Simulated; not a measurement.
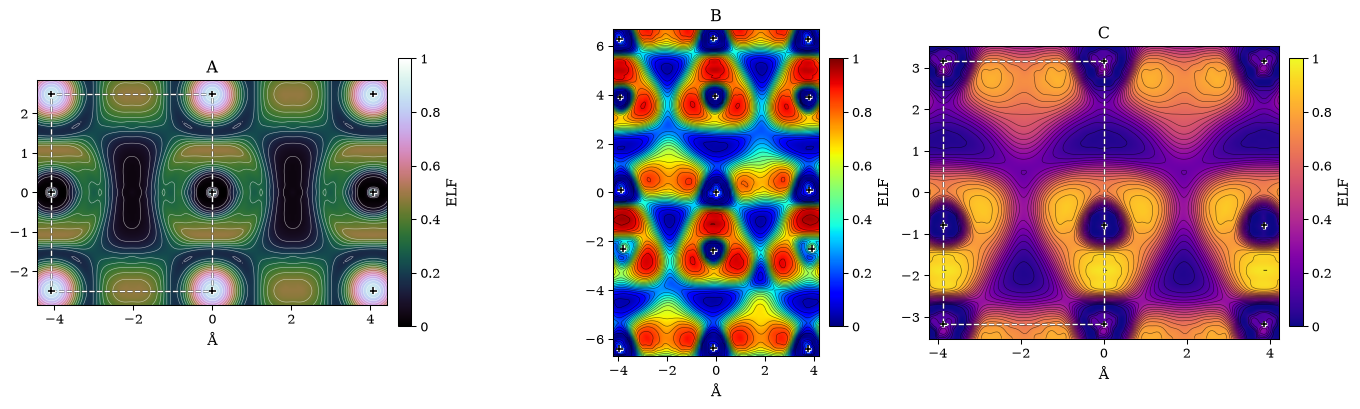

The ELF of 3 systems, each on a plane through atoms (crosses mark nuclei in the plane).

Computed with an electronic-structure code, DFT PBEsol, scalar-relativistic, plane waves, PAW.

System 1: Al$_{16}$SiP$_{14}$ (cell with a defect), the (100) plane of the calculation cell. 

System 2: FeGe, the (11̄0) plane of the conventional cell. Space group P6/mmm; a structure from a database of computed crystals, not necessarily the ambient phase; changed on purpose from its base cell (volume × 1.06, shape and atoms relaxed); computed pressure about −8 GPa in this cell; spin-polarised.

System 3: AlP, the (010) plane of the conventional cell. Space group P6₃mc; a structure from a database of computed crystals, not necessarily the ambient phase.

```cif
data_structure
_symmetry_space_group_name_H-M 'P 1'
_symmetry_Int_Tables_number 1
_cell_length_a 3.8617
_cell_length_b 3.8617
_cell_length_c 6.3396
_cell_angle_alpha 90.000
_cell_angle_beta 90.000
_cell_angle_gamma 120.000
_cell_volume 81.87
loop_
_atom_site_label
_atom_site_type_symbol
_atom_site_fract_x
_atom_site_fract_y
_atom_site_fract_z
_atom_site_occupancy
Al1 Al 0.33333 0.66667 0.00009 1
Al2 Al 0.66667 0.33333 0.50009 1
P1 P 0.33333 0.66667 0.37491 1
P2 P 0.66667 0.33333 0.87491 1
```

**Which map belongs to which system?**

Panel A is system 2, FeGe: the plane holds Fe and Ge. Fe–Ge (2.49 Å): the ELF is about 0.40 at the midpoint. Panel B is system 1, Al$_{16}$SiP$_{14}$: the plane holds Al, Si and P. Al–P (2.39 Å): the ELF peaks at about 0.95 between the atoms: a shared electron pair. Panel C is system 3, AlP: the plane holds Al and P. Al–P (2.38 Å): the ELF peaks at about 0.95 between the atoms (a shared electron pair).

Wall-clock times: PBEsol cell relaxation (4 atoms), 9.2 s on 4 threads of Intel Xeon Platinum 8259CL (Skylake/Cascade Lake); PBEsol relaxation (31 atoms), 63 s on 4 threads of Intel Xeon Platinum 8259CL (Skylake/Cascade Lake); PBEsol fixed-volume relaxation (6 atoms), 90 s on 2 threads of Intel Xeon 6975P-C (Granite Rapids). Each time covers all that its run computed. The hosts were shared with other jobs. The program was a development build.
